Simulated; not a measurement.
A series of calculations on P

## 1. Relaxation

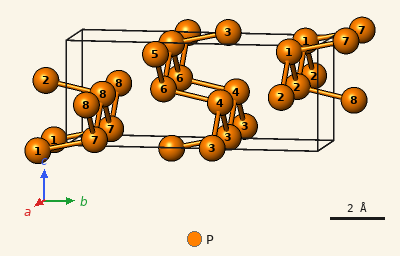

Crystalline P (set up in Cmce), before the relaxation. Style: ball-and-stick. Shown: the cell of the calculation, slightly off an axis.

Case: biaxial strain in the a-b plane of -4.0 %; c and atoms relaxed.

Theory: DFT PBEsol+D3(BJ), scalar-relativistic, plane waves, PAW.

Input
```yaml
crystal:
  lattice:
    - [3.2151748933, 0.0, 0.0]
    - [0.0, 9.4997344121, 0.0]
    - [0.0, 0.0, 3.9217209944]
  atoms:
    - { symbol: P, position: [0.0, 0.887326563, 0.9410235812] }
    - { symbol: P, position: [0.5, 0.887326563, 0.5589764188] }
    - { symbol: P, position: [0.5, 0.612673437, 0.0589764188] }
    - { symbol: P, position: [0.0, 0.612673437, 0.4410235812] }
    - { symbol: P, position: [0.5, 0.387326563, 0.9410235812] }
    - { symbol: P, position: [0.0, 0.387326563, 0.5589764188] }
    - { symbol: P, position: [0.0, 0.112673437, 0.0589764188] }
    - { symbol: P, position: [0.5, 0.112673437, 0.4410235812] }
basis:
  ecutwfc: 420
kpoints:
  mp_grid: { grid: [10, 4, 10] }
hamiltonian:
  xc: pbesol
  dispersion: d3bj
scf:
  occupations: { method: gaussian, width: 0.1 }
output:
  forces: true
  stress: true
  eigenvalues: true
relax:
  adjacent_minimum: "off"
  f_tol: 0.008
  max_steps: 40
  cell: { stress_tol: 0.015, fix: [a, b, gamma] }
```

Launched with:
```bash
dft run input.yaml --threads 1 --pin off --max-ram 2560MiB --backend cpu --events-out ev --progress --plain --runs-dir out
```

Predict the outcome.

Answer. The largest moves relative to the cell, 0.017 Å, are those of 8 atoms (P1, P2, P3, P4 and others). P5 goes along [0 −1 −1]. The drawn cell changes as follows: a unchanged at 3.215 Å, b unchanged at 9.500 Å, c 3.922 → 4.004 Å (+2.1 %); the volume changes by +2.1 %. Near-neighbour distances that change, for instance: P1–P7 2.190 → 2.225 Å, P1–P2 2.198 → 2.209 Å. The space group stays Cmce (No. 64). Over 5 accepted moves (7 points after the start) the energy falls by 42.0 meV per cell of the calculation. The largest force component goes from 0.39 to under 0.0001 eV/Å. Pressure: 6.70 GPa at the start and 3.75 GPa at the end. The SCF was repeated twice at an unchanged geometry on a basis and grid sized afresh for the cell, which shifted the energy by 0.8 meV per cell of the calculation at most. Cost: 2.5 min on 1 thread of Arm Neoverse V2, with other jobs on the host, peak memory 0.54 GiB.

The end point in the same view:

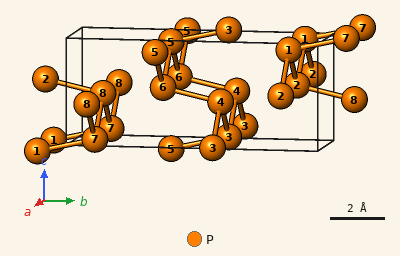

## 2. Relaxation

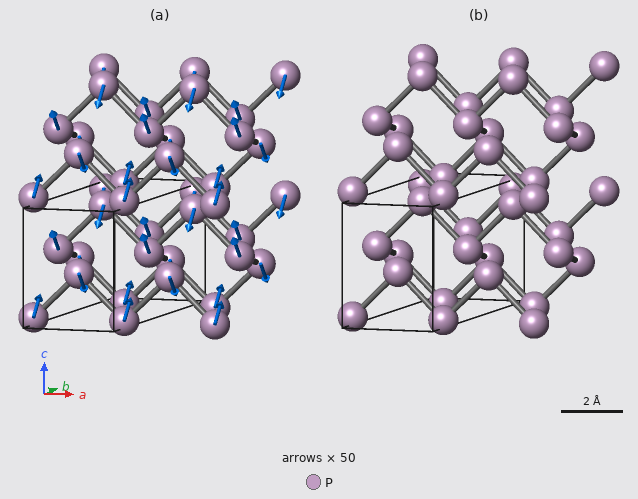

The structure of solid P (set up in Cmce) before (left) and after (right) a relaxation, at one scale. The blue arrows give the displacements (the part carried along by the change of the cell is left out), 50 times their true length.

A ball-and-stick model of the cell of the calculation, repeated 2 × 1 × 2 with one cell outlined, seen slightly off an axis.

Case: biaxial strain in the a-b plane of -6.0 %; c and atoms relaxed.

Level of theory: DFT PBEsol+D3(BJ), scalar-relativistic, plane waves, PAW.

Input file:
```yaml
crystal:
  lattice:
    - [3.1481920831, 0.0, 0.0]
    - [0.0, 9.3018232785, 0.0]
    - [0.0, 0.0, 3.9676786623]
  atoms:
    - { symbol: P, position: [0.0, 0.8857351371, 0.9391701952] }
    - { symbol: P, position: [0.5, 0.8857351371, 0.5608298048] }
    - { symbol: P, position: [0.5, 0.6142648629, 0.0608298048] }
    - { symbol: P, position: [0.0, 0.6142648629, 0.4391701952] }
    - { symbol: P, position: [0.5, 0.3857351371, 0.9391701952] }
    - { symbol: P, position: [0.0, 0.3857351371, 0.5608298048] }
    - { symbol: P, position: [0.0, 0.1142648629, 0.0608298048] }
    - { symbol: P, position: [0.5, 0.1142648629, 0.4391701952] }
basis:
  ecutwfc: 420
kpoints:
  mp_grid: { grid: [10, 4, 10] }
hamiltonian:
  xc: pbesol
  dispersion: d3bj
scf:
  occupations: { method: gaussian, width: 0.1 }
output:
  forces: true
  stress: true
  eigenvalues: true
relax:
  adjacent_minimum: "off"
  f_tol: 0.008
  max_steps: 40
  cell: { stress_tol: 0.015, fix: [a, b, gamma] }
```

Command:
```bash
dft run input.yaml --threads 1 --pin off --max-ram 2560MiB --backend cpu --events-out ev --progress --plain --runs-dir out
```

Question: Summarise the run.

Answer: The largest moves relative to the cell, 0.020 Å, are those of 8 atoms (P1, P2, P3, P4 and others). P2 goes along [0 −1 2]. The volume changes by +4.2 %, with a unchanged at 3.148 Å, b unchanged at 9.302 Å, c 3.968 → 4.135 Å (+4.2 %). Among the contacts that change: P1–P7 2.180 → 2.218 Å, P1–P2 2.175 → 2.199 Å. The space group stays Cmce (No. 64). The energy falls by 10.2 meV per atom in 6 accepted moves (8 points after the start). The largest force component goes from 0.41 to 0.00052 eV/Å. The pressure goes from 10.51 to 5.21 GPa. At 2 points the geometry stayed and the basis and grid were re-selected for the new cell (energy shift of 0.3 meV per atom at most each time). The run took 2.8 min on 1 thread of Arm Neoverse V2 (shared host), peak memory 0.54 GiB.

## 3. Series

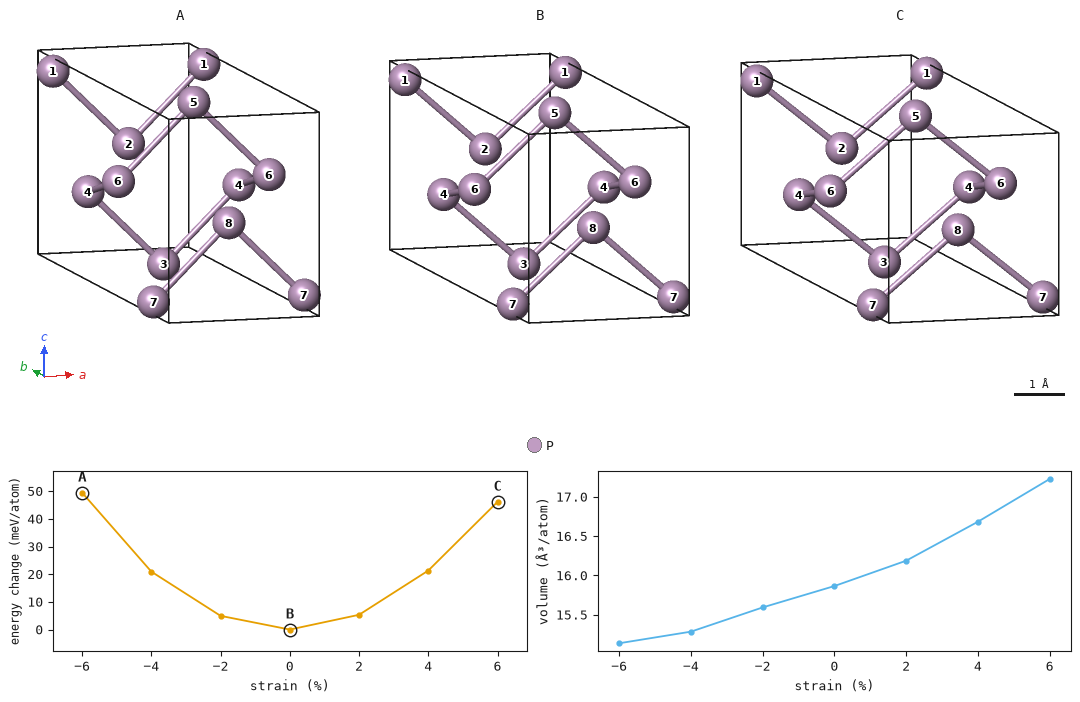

Members of a series of calculations on solid P (set up in Cmce), marked on the first curve. The picture is a ball-and-stick view of the cell of the calculation, seen slightly off an axis.

All numbers below come from DFT PBEsol+D3(BJ), scalar-relativistic, plane waves, PAW. (plane-wave cutoff 420 eV; k-point mesh 10 × 4 × 10; occupations gaussian; smearing width 0.1 eV; no spin polarisation)

Describe the series.

Answer. Biaxial strain in the a–b plane, c and atoms relaxed. A (strain −6.0 %): energy change 49.5 meV/atom, volume 15.14 Å³ per atom. B (strain 0.0 %): energy change 0.0 meV/atom, volume 15.87 Å³ per atom. C (strain 6.0 %): energy change 46.1 meV/atom, volume 17.23 Å³ per atom. The rest compares A with C. Cell: a 3.148 → 3.550 Å (+12.8 %), b 9.302 → 10.489 Å (+12.8 %), c 4.135 → 3.701 Å (−10.5 %). Volume +13.8 %. Among the bonded contacts that change: P–P 2.199 → 2.288 Å, P–P 2.218 → 2.246 Å.
